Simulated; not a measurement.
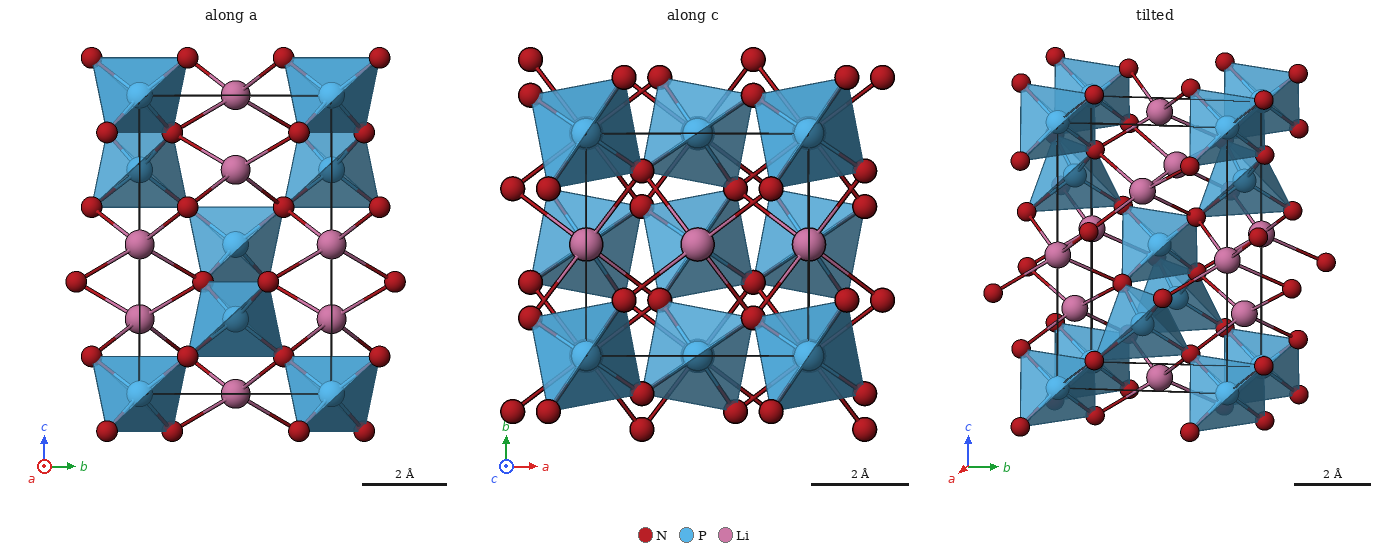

Shown here is a polyhedral view of the crystal, taken along the a axis, along the c axis and slightly off an axis. The frame is the conventional unit cell; atoms at its boundary are shown with their periodic copies. Some atoms of the next cells are drawn as well. Cell: a = 4.609 Å, b = 4.609 Å, c = 7.171 Å, α = 90.00°, β = 90.00°, γ = 90.00°.

- The structure is one of LiPN2.
- Space group: I-42d (No. 122). Lattice: body-centred tetragonal.
- It belongs to the family called chalcopyrite.
- Content of the cell: 4 Li, 4 P, 8 N (Z = 4).
- The polyhedra are PN4 tetrahedra; they share corners.
- Each N has two P and two Li (about 1.7 Å to P, 2.1 Å to Li). Each P has four N in a tetrahedral arrangement at about 1.7 Å. Li is linked to four N at about 2.1 Å.
- The bonds build a three-dimensional framework.

Shown is a structure as deposited in the Crystallography Open Database, scaled to 102.2 % of the listed volume, as it stood before any relaxation. It was run through an electronic-structure code as a DFT input.

At this level of theory the cell isn't at rest (stretched, at -6 GPa), so its distances can differ from those at equilibrium, the more so the softer the solid.

The run behind this (8 atoms in its input) took 99 s (wall time) on one thread (processor not recorded). The program was a development build.
